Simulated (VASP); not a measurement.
Run report: TiCo$_{3}$, geometry relaxation (part 1 of 2)

- system: TiCo$_{3}$ (Cmmm, 4 atoms in the cell)
- method: Kohn-Sham DFT of a periodic cell, PBE, VASP PAW PBE potentials, recommended, spin-polarised (VASP 6.6.1)

The structure derives from an entry of the Crystallography Open Database. Some settings of this run were made unusual or wrong on purpose.

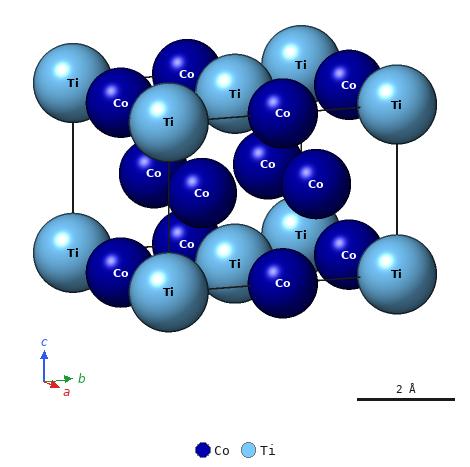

Figure 1. The starting structure (spheres-only view of the cell 2 times as large as that of the calculation, set on its symmetry axes, seen slightly off an axis).

**Outcome**

```tsv
quantity	value
outcome	converged
space group (tolerance 0.01 Å)	Cmmm (65)
electrons treated	39
free energy	−29.9766 eV
Fermi energy	10.493 eV
gap on the k-point mesh	none (metallic)
net moment of the cell	2.66 μB
pressure	5.59 GPa
final volume	45.52 Å³
largest force (length of the vector)	under 0.001 eV/Å
hardware	1 thread of Intel Xeon (Granite Rapids), 64 GiB of memory available, shared host
```

Some settings of this run were drawn to be unusual or wrong (NELM set to 71; NSW set to 3). It converged; results that depend on the unusual settings are not reference values.

**INCAR**
```
SYSTEM = TiCo3
ALGO = Normal
EDIFF = 1E-6
EDIFFG = -0.005
ENCUT = 520
GGA = PE
IBRION = 2
ISIF = 2
ISMEAR = -1
ISPIN = 2
LASPH = .True.
LCHARG = .False.
LMAXMIX = 4
LORBIT = 11
LREAL = .False.
LWAVE = .False.
MAGMOM = 2 2 2 1
NELM = 71
NSW = 3
PREC = Accurate
SIGMA = 0.05
```

**KPOINTS**
```
k-points
0
Gamma
  6 6 6
  0 0 0
```

**POSCAR**
```
TiCo3
1.0
    3.5710000000     -0.0714200000      0.0000000000
   -0.0714200000      3.5710000000      0.0000000000
    0.0000000000      0.0000000000      3.5710000000
Co Ti
3 1
Direct
    0.5000000000      0.5000000000      0.0000000000
    0.5000000000      0.0000000000      0.5000000000
    0.0000000000      0.5000000000      0.5000000000
    0.0000000000      0.0000000000      0.0000000000
```

Launch command:
```bash
cat potpaw_PBE.64/Co/POTCAR potpaw_PBE.64/Ti_sv/POTCAR > POTCAR
mpirun -np 1 vasp_std > vasp.out
```

**OSZICAR**
```
N       E                     dE             d eps       ncg     rms          rms(c)
DAV:   1     0.316877150239E+03    0.31688E+03   -0.18056E+04  5624   0.195E+03
DAV:   2    -0.926150073155E+01   -0.32614E+03   -0.31607E+03  5625   0.417E+02
DAV:   3    -0.324911663288E+02   -0.23230E+02   -0.22278E+02  7280   0.131E+02
DAV:   4    -0.335891346322E+02   -0.10980E+01   -0.10887E+01  7753   0.243E+01
DAV:   5    -0.336147717932E+02   -0.25637E-01   -0.25620E-01  6955   0.352E+00    0.236E+01
DAV:   6    -0.340856754144E+02   -0.47090E+00   -0.44946E+01  5970   0.871E+01    0.182E+01
DAV:   7    -0.310806584704E+02    0.30050E+01   -0.37039E+01  7408   0.571E+01    0.122E+01
DAV:   8    -0.300681034183E+02    0.10126E+01   -0.49096E+00  8436   0.257E+01    0.468E+00
DAV:   9    -0.300425706985E+02    0.25533E-01   -0.88832E-01  8296   0.137E+01    0.397E+00
DAV:  10    -0.299518140520E+02    0.90757E-01   -0.26139E-01  8225   0.803E+00    0.189E+00
DAV:  11    -0.299489921701E+02    0.28219E-02   -0.12501E-01  6908   0.335E+00    0.118E+00
DAV:  12    -0.299525989914E+02   -0.36068E-02   -0.17617E-02  7566   0.131E+00    0.899E-01
DAV:  13    -0.299533536729E+02   -0.75468E-03   -0.96074E-04  7482   0.279E-01    0.890E-01
DAV:  14    -0.299435775048E+02    0.97762E-02   -0.18445E-02  7638   0.144E+00    0.653E-01
DAV:  15    -0.299370968367E+02    0.64807E-02   -0.20920E-02  7473   0.157E+00    0.356E-01
DAV:  16    -0.299331244019E+02    0.39724E-02   -0.17367E-02  8016   0.126E+00    0.359E-01
DAV:  17    -0.299278353417E+02    0.52891E-02   -0.23740E-02  7782   0.154E+00    0.412E-01
DAV:  18    -0.299256164022E+02    0.22189E-02   -0.79740E-03  8232   0.813E-01    0.440E-01
DAV:  19    -0.299257223050E+02   -0.10590E-03   -0.79265E-04  7338   0.269E-01    0.403E-01
DAV:  20    -0.299301833872E+02   -0.44611E-02   -0.65435E-02  7682   0.255E+00    0.598E-01
DAV:  21    -0.299297046733E+02    0.47871E-03   -0.49648E-03  7424   0.808E-01    0.564E-01
DAV:  22    -0.299238708990E+02    0.58338E-02   -0.29069E-02  7743   0.174E+00    0.615E-01
DAV:  23    -0.299444256220E+02   -0.20555E-01   -0.11022E+00  7617   0.105E+01    0.147E+00
DAV:  24    -0.299543087526E+02   -0.98831E-02   -0.47977E-02  7283   0.248E+00    0.148E+00
DAV:  25    -0.299555462670E+02   -0.12375E-02   -0.16691E-02  7920   0.129E+00    0.130E+00
DAV:  26    -0.299656096636E+02   -0.10063E-01   -0.10795E-02  7748   0.112E+00    0.966E-01
DAV:  27    -0.299727452706E+02   -0.71356E-02   -0.39488E-02  7671   0.208E+00    0.660E-01
DAV:  28    -0.299726742961E+02    0.70974E-04   -0.20954E-03  7195   0.532E-01    0.659E-01
DAV:  29    -0.299437939907E+02    0.28880E-01   -0.17254E-01  7591   0.440E+00    0.671E-01
DAV:  30    -0.299436819973E+02    0.11199E-03   -0.80690E-03  6059   0.713E-01    0.654E-01
DAV:  31    -0.299653214771E+02   -0.21639E-01   -0.57420E-02  7642   0.254E+00    0.806E-01
DAV:  32    -0.299756168543E+02   -0.10295E-01   -0.28916E-02  8096   0.159E+00    0.319E-01
DAV:  33    -0.299744049315E+02    0.12119E-02   -0.24923E-03  7091   0.566E-01    0.447E-01
DAV:  34    -0.299752270130E+02   -0.82208E-03   -0.34093E-04  7502   0.215E-01    0.358E-01
DAV:  35    -0.299762582750E+02   -0.10313E-02   -0.91499E-03  7685   0.999E-01    0.182E-01
DAV:  36    -0.299765962025E+02   -0.33793E-03   -0.13318E-03  7683   0.435E-01    0.635E-02
DAV:  37    -0.299766058206E+02   -0.96181E-05   -0.61571E-05  7564   0.930E-02    0.448E-02
DAV:  38    -0.299766102258E+02   -0.44052E-05   -0.31580E-05  7247   0.642E-02    0.333E-02
DAV:  39    -0.299766043832E+02    0.58426E-05   -0.82097E-05  7821   0.944E-02    0.359E-02
DAV:  40    -0.299765999918E+02    0.43915E-05   -0.78570E-06  6819   0.231E-02    0.399E-02
DAV:  41    -0.299766053449E+02   -0.53531E-05   -0.35425E-06  4186   0.213E-02    0.294E-02
DAV:  42    -0.299766129694E+02   -0.76246E-05   -0.13216E-05  7740   0.347E-02    0.116E-02
DAV:  43    -0.299766127172E+02    0.25223E-06   -0.54944E-07  3062   0.794E-03
   1 F= -.29976613E+02 E0= -.29958315E+02  d E =-.299766E+02  mag=     2.6554
```

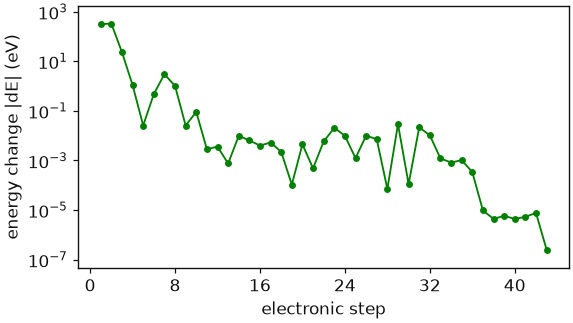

Figure 2. Convergence of the self-consistent field: energy change |dE| against the electronic step. It takes 43 electronic steps. The density is held fixed in the first few steps, and dE rises again when its update begins.

**Parts of OUTCAR**
```
SYSTEM = TiCo3
   EDIFF = 1E-6
   EDIFFG = -0.005
   ENCUT = 520
   GGA = PE
   IBRION = 2
   ISIF = 2
   ISMEAR = -1
   ISPIN = 2
   LASPH = .True.
   LORBIT = 11
   LREAL = .False.
   NELM = 71
   NSW = 3
   PREC = Accurate

 ion  position               nearest neighbor table
   1  0.500  0.500  0.000-   4 2.47   4 2.47   2 2.53   2 2.53   3 2.53   2 2.53   2 2.53   3 2.53
                             3 2.53   3 2.53   4 2.58   4 2.58
   2  0.500  0.000  0.500-   3 2.47   3 2.47   4 2.53   1 2.53   4 2.53   1 2.53   1 2.53   4 2.53
                             4 2.53   1 2.53   3 2.58   3 2.58
   3  0.000  0.500  0.500-   2 2.47   2 2.47   4 2.53   1 2.53   4 2.53   4 2.53   4 2.53   1 2.53
                             1 2.53   1 2.53   2 2.58   2 2.58
   4  0.000  0.000  0.000-   1 2.47   1 2.47   3 2.53   2 2.53   3 2.53   3 2.53   3 2.53   2 2.53
                             2 2.53   2 2.53   1 2.58   1 2.58

  LATTYP: Found a base centered orthorhombic cell.
 ALAT       =     4.9491534986
 B/A-ratio  =     1.0408163265
 C/A-ratio  =     0.7215375318

  Lattice vectors:

 A1 = (   3.5710000000,  -0.0714200000,   0.0000000000)
 A2 = (  -0.0714200000,   3.5710000000,   0.0000000000)
 A3 = (   0.0000000000,   0.0000000000,   3.5710000000)

Analysis of symmetry for initial positions (statically):
=====================================================================
 Subroutine PRICEL returns:
 Original cell was already a primitive cell.

 Routine SETGRP: Setting up the symmetry group for a
 base centered orthorhombic supercell.

 Subroutine GETGRP returns: Found  8 space group operations
 (whereof  8 operations were pure point group operations)
 out of a pool of  8 trial point group operations.

The static configuration has the point symmetry D_2h.

Analysis of symmetry for dynamics (positions and initial velocities):
=====================================================================
 Subroutine PRICEL returns:
 Original cell was already a primitive cell.

 Routine SETGRP: Setting up the symmetry group for a
 base centered orthorhombic supercell.

 Subroutine GETGRP returns: Found  8 space group operations
 (whereof  8 operations were pure point group operations)
 out of a pool of  8 trial point group operations.

The dynamic configuration has the point symmetry D_2h.

Analysis of structural, dynamic, and magnetic symmetry:
=====================================================================
 Subroutine PRICEL returns:
 Original cell was already a primitive cell.

 Routine SETGRP: Setting up the symmetry group for a
 base centered orthorhombic supercell.

 Subroutine GETGRP returns: Found  8 space group operations
 (whereof  8 operations were pure point group operations)
 out of a pool of  8 trial point group operations.

The overall configuration has the point symmetry D_2h.

 Subroutine INISYM returns: Found  8 space group operations
 (whereof  8 operations are pure point group operations),
 and found     1 'primitive' translations

----------------------------------------------------------------------------------------

                                     Primitive cell

  volume of cell :      45.5193

  direct lattice vectors                    reciprocal lattice vectors
     3.571000000 -0.071420000  0.000000000     0.280145662  0.005602913  0.000000000
    -0.071420000  3.571000000  0.000000000     0.005602913  0.280145662  0.000000000
     0.000000000  0.000000000  3.571000000     0.000000000  0.000000000  0.280033604

  length of vectors
     3.571714129  3.571714129  3.571000000     0.280201686  0.280201686  0.280033604

  position of ions in fractional coordinates (direct lattice)
     0.500000000  0.500000000  0.000000000
     0.500000000  0.000000000  0.500000000
     0.000000000  0.500000000  0.500000000
     0.000000000  0.000000000  0.000000000

  ion indices of the primitive-cell ions
   primitive index   ion index
                 1           1
                 2           2
                 3           3
                 4           4

----------------------------------------------------------------------------------------

 KPOINTS: k-points

Automatic generation of k-mesh.
 Grid dimensions read from file:
 generate k-points for:    6    6    6

 Generating k-lattice:

  Cartesian coordinates                     Fractional coordinates (reciprocal lattice)
     0.046690944  0.000933819  0.000000000     0.166666667  0.000000000  0.000000000
     0.000933819  0.046690944  0.000000000     0.000000000  0.166666667  0.000000000
     0.000000000  0.000000000  0.046672267     0.000000000  0.000000000  0.166666667

  Length of vectors
     0.046700281  0.046700281  0.046672267

  Shift w.r.t. Gamma in fractional coordinates (k-lattice)
     0.000000000  0.000000000  0.000000000

 Subroutine IBZKPT returns following result:
 ===========================================

 Found     52 irreducible k-points:

 Following reciprocal coordinates:
            Coordinates               Weight
  0.000000  0.000000  0.000000      1.000000
  0.166667  0.000000  0.000000      4.000000
  0.333333 -0.000000  0.000000      4.000000
  0.500000  0.000000  0.000000      2.000000
  0.166667  0.166667  0.000000      2.000000
  0.333333  0.166667  0.000000      4.000000
  0.500000  0.166667  0.000000      4.000000
 -0.333333  0.166667  0.000000      4.000000
 -0.166667  0.166667  0.000000      2.000000
  0.333333  0.333333  0.000000      2.000000
  0.500000  0.333333  0.000000      4.000000
 -0.333333  0.333333  0.000000      2.000000
  0.500000  0.500000  0.000000      1.000000
  0.000000  0.000000  0.166667      2.000000
  0.166667  0.000000  0.166667      8.000000
  0.333333 -0.000000  0.166667      8.000000
  0.500000  0.000000  0.166667      4.000000
  0.166667  0.166667  0.166667      4.000000
  0.333333  0.166667  0.166667      8.000000
  0.500000  0.166667  0.166667      8.000000
 -0.333333  0.166667  0.166667      8.000000
 -0.166667  0.166667  0.166667      4.000000
  0.333333  0.333333  0.166667      4.000000
  0.500000  0.333333  0.166667      8.000000
 [... further k-points ...]
   k-points           NKPTS =     52   k-points in BZ     NKDIM =     52   number of bands    NBANDS=     27
   number of dos      NEDOS =    301   number of ions     NIONS =      4
   total plane-waves  NPLWV =  21952
   dimension x,y,z NGX =    28 NGY =   28 NGZ =   28
   dimension x,y,z NGXF=    56 NGYF=   56 NGZF=   56
   ions per type =               3   1
   NGX,Y,Z   is equivalent  to a cutoff of  13.03, 13.03, 13.04 a.u.
   NGXF,Y,Z  is equivalent  to a cutoff of  26.07, 26.07, 26.07 a.u.
 SYSTEM =  TiCo3
   PREC   = accura    normal or accurate (medium, high low for compatibility)
   ISTART =      0    job   : 0-new  1-cont  2-samecut
   ICHARG =      2    charge: 1-file 2-atom 10-const
   ISPIN  =      2    spin polarized calculation?
   LNONCOLLINEAR =      F non collinear calculations
   LSORBIT =      F    spin-orbit coupling
   LASPH  =      T    aspherical Exc in radial PAW
   ENCUT  =  520.0 eV  38.22 Ry    6.18 a.u.   6.64  6.64  6.64*2*pi/ulx,y,z
   NELM   =     71;   NELMIN=  2; NELMDL= -5     # of ELM steps
   EDIFF  = 0.1E-05   stopping-criterion for ELM
   LREAL  =      F    real-space projection
   EDIFFG = -.5E-02   stopping-criterion for IOM
   NSW    =      3    number of steps for IOM
   IBRION =      2    ionic relax: 0-MD 1-quasi-New 2-CG
   NFREE  =      1    steps in history (QN), initial steepest desc. (CG)
   ISIF   =      2    stress and relaxation
   ISYM   =      2    0-nonsym 1-usesym 2-fastsym
   POTIM  = 0.5000    time-step for ionic-motion
   TEBEG  =    0.0;   TEEND  =   0.0 temperature during run
   PSTRESS=    0.0 pullay stress
   NELECT =      39.0000    total number of electrons
   NUPDOWN=      -1.0000    fix difference up-down
   EMIN   =  10.00;   EMAX   =-10.00  energy-range for DOS
   EFERMI =   0.00;   METHOD = LEGACY
   ISMEAR =    -1;   SIGMA  =   0.05  broadening in eV -4-tet -1-fermi 0-gaus
   EFERMI_NEDOS =   21; number of points for ismear=-14 and -15
   IALGO  =     38    algorithm
   IMIX   =      4    mixing-type and parameters
     AMIX     =   0.40;   BMIX     =  1.00
     AMIX_MAG =   1.60;   BMIX_MAG =  1.00
  volume/ion in A,a.u.               =      11.38        76.79
  Fermi-wavevector in a.u.,A,eV,Ry     =   1.554883  2.938303 32.894285  2.417662
  Thomas-Fermi vector in A             =   2.658905
   LORBIT       =     11    0 simple, 1 ext, 2 COOP (PROOUT), +10 PAW based schemes
   GGA     = PE    functional components
   LHFCALC =     F    Hartree Fock is set to
   AEXX    =    0.0000 exact exchange contribution
   IVDW    =     0    specifies the selected vdW correction
   LEPSILON=     F    determine dielectric tensor
   LRPA    =     F    only Hartree local field effects (RPA)
 conjugate gradient relaxation of ions
 spin polarized calculation
  energy-cutoff  :      520.00
  volume of cell :       45.52
 maximum number of plane-waves:      1251
 NGX is ok and might be reduce to    28
   NGX = 13   NGY = 13   NGZ = 13

 number of electron      39.0000025 magnetization       2.6581301

 Free energy of the ion-electron system (eV)
  ---------------------------------------------------
  ext. energy  EPLUGINS =         0.00000000
  ---------------------------------------------------
  free energy    TOTEN  =       -29.97661272 eV

  energy without entropy =      -29.94001815  energy(sigma->0) =      -29.95831543

 E-fermi :  10.4926     XC(G=0): -13.2857     alpha+bet :-18.8479

 val. band max:       10.4896490110   @ k =   0.5000   0.0000   0.3333
 cond. band min:      10.4951422494   @ k =   0.3333  -0.0000   0.5000
 fundamental gap:      0.0054932384
 Fermi energy:        10.4925883275

 spin component 1
```
